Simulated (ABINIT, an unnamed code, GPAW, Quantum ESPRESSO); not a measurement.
Misses of the computed equilibrium volume against measured values for 6 crystals, in order of the measured value (10.09 to 21.61 Å³/atom). Calculated with ABINIT, the unnamed code, GPAW, Quantum ESPRESSO for static lattices; spin-orbit coupling is off unless named.

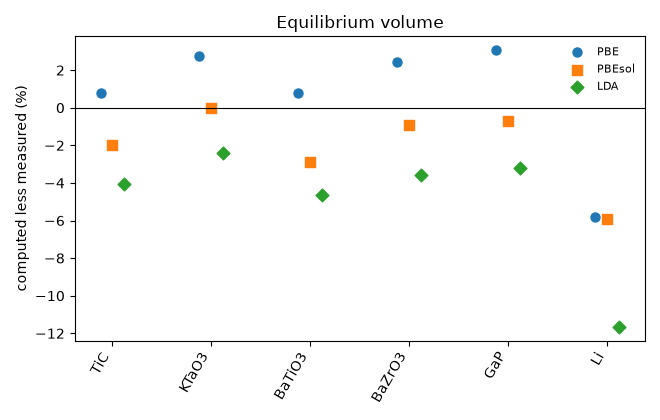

**Which level lies closest to the measurements, and where is the worst miss?**

PBEsol lies closest. Mean absolute errors: PBEsol 2.1, PBE 2.6, LDA 4.9 %; mean signed errors: PBE +0.7, PBEsol -2.1, LDA -4.9. The worst miss is LDA on Li (-11.7). Measured values as reported or quoted in pmc:8230697, doi:10.3390/ma14123222; COD entry, Crystal Structures 1 7 1963; pmc:7004307, doi:10.1371/journal.pone.0228644; pmc:10995952, doi:10.1021/acs.cgd.3c01337; arxiv:cond-mat/0602127; arxiv:2208.05712.

Hardware: 1 to 4 threads or MPI ranks of various AMD EPYC, Arm Neoverse and Intel Xeon processors. The unnamed code was a development build. The version of Quantum ESPRESSO was 7.5.
